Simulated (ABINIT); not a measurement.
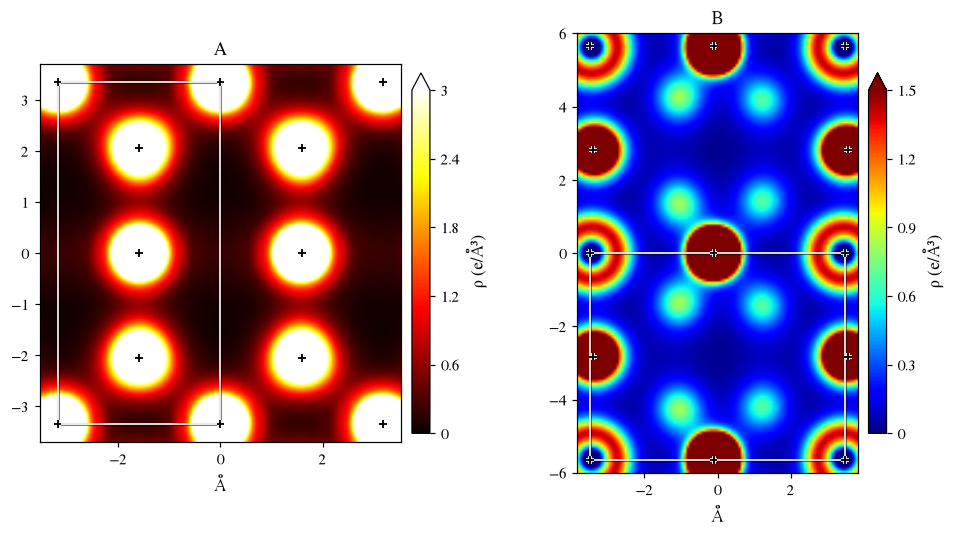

The valence charge density (pseudo) of 2 systems, each on a plane through atoms (crosses mark nuclei in the plane).

Method: Kohn-Sham DFT of a periodic cell, TB-mBJ, JTH PAW LDA v2.0 (ABINIT).

System 1: BaTiO3, the (11̄0) plane of the conventional cell. Space group R3m.

```
Ba Ti O
1.0
     5.65473    0.00000    0.00000
    -2.82737    4.89714    0.00000
     0.00000    0.00000    6.95518
Ba Ti O
3 3 9
Direct
  0.00000 0.00000 0.00000
  0.66667 0.33333 0.33333
  0.33333 0.66667 0.66667
  0.33333 0.66667 0.15117
  0.00000 0.00000 0.48450
  0.66667 0.33333 0.81783
  0.49703 0.50297 0.01157
  0.16370 0.83630 0.34490
  0.83037 0.16963 0.67823
  0.00593 0.50297 0.01157
  0.67260 0.83630 0.34490
  0.33927 0.16963 0.67823
  0.49703 0.99407 0.01157
  0.16370 0.32740 0.34490
  0.83037 0.66073 0.67823
```

System 2: SnO2, the (11̄0) plane of the conventional cell. Space group P4₂/mnm.

Which map belongs to which system?

Answer. Panel A is system 2, SnO2: the plane holds Sn and O. Sn–O (2.05 Å): ρ is about 0.65 e/Å³ halfway. Panel B is system 1, BaTiO3: the plane holds Ba, Ti and O.

Of two timed runs behind this (TB-mBJ band structure; inputs of 5 to 6 atoms), the shorter needed 4.6 min of wall time and the longer 5 min, on 1 to 4 threads or MPI ranks of AMD EPYC 9R45 (Zen 5) or Intel Xeon Platinum 8488C (Sapphire Rapids). Launch command of the longer: `mpirun --bind-to none -np 4 abinit run.abi > log 2>&1`. The hosts were shared, so the times are rough.
